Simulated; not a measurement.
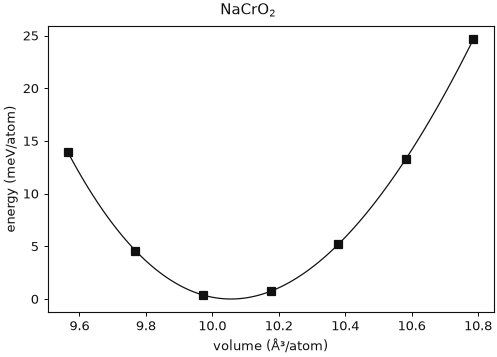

The picture above shows the energy against volume for NaCrO₂, space group R-3m (No. 166).

The given structure:
```yaml
crystal:
  lattice:
    - [1.49540, 0.86337, 5.25411]
    - [-1.49540, 0.86337, 5.25411]
    - [0.00000, -1.72674, 5.25411]
  atoms:
    - { symbol: Cr, position: [0.00000, 0.00000, 0.00000] }
    - { symbol: Na, position: [0.50000, 0.50000, 0.50000] }
    - { symbol: O, position: [0.73280, 0.73280, 0.73280] }
    - { symbol: O, position: [0.26720, 0.26720, 0.26720] }
```

Computed with an electronic-structure code: plane-wave DFT, collinear spins; energies at scaled volumes of the given cell, shape and fractions fixed, counted from the fit's minimum, third-order Birch-Murnaghan fit. Level: PBEsol, collinear spin.

- k mesh: 10×10×10
- occupations: Fermi–Dirac
- smearing width: 0.05 eV
- potentials: built-in PAW
- wave cutoff: 420 eV
- density cutoff: 1680 eV

This calculation gives: equilibrium volume 10.06 Å³/atom and bulk modulus 170 GPa.

Now the level changes from PBEsol to LDA. What happens?

The equilibrium volume falls from 10.06 to 9.68 Å³/atom (−3.8 %) and the bulk modulus rises from 170 to 190 GPa (+12 %).

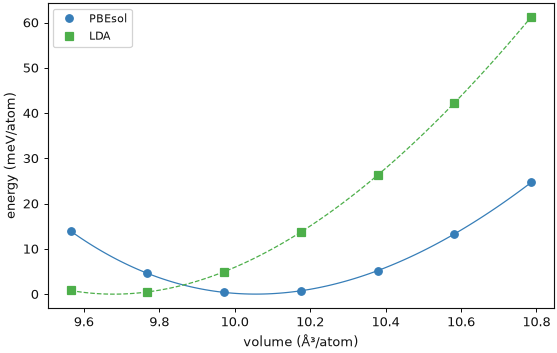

The two results together.

For both, limits of the calculation: the atomic fractions, and in a volume scan the shape, are frozen while scaling, which makes layered, chain and framework solids too stiff.

V0 and the bulk modulus come from third-order Birch–Murnaghan fits.

Wall-clock times with 4 atoms in the input: LDA single point (7 runs), 7.7 to 9.5 s each; PBEsol single point (7 runs), 6.3 to 13 s each; LDA equation of state, 61 s; PBEsol equation of state, 72 s. They ran on 2 threads of Intel Xeon at 2.7 GHz. Each time covers all that its run computed. The hosts were shared, so the times are rough. The program was a development build.
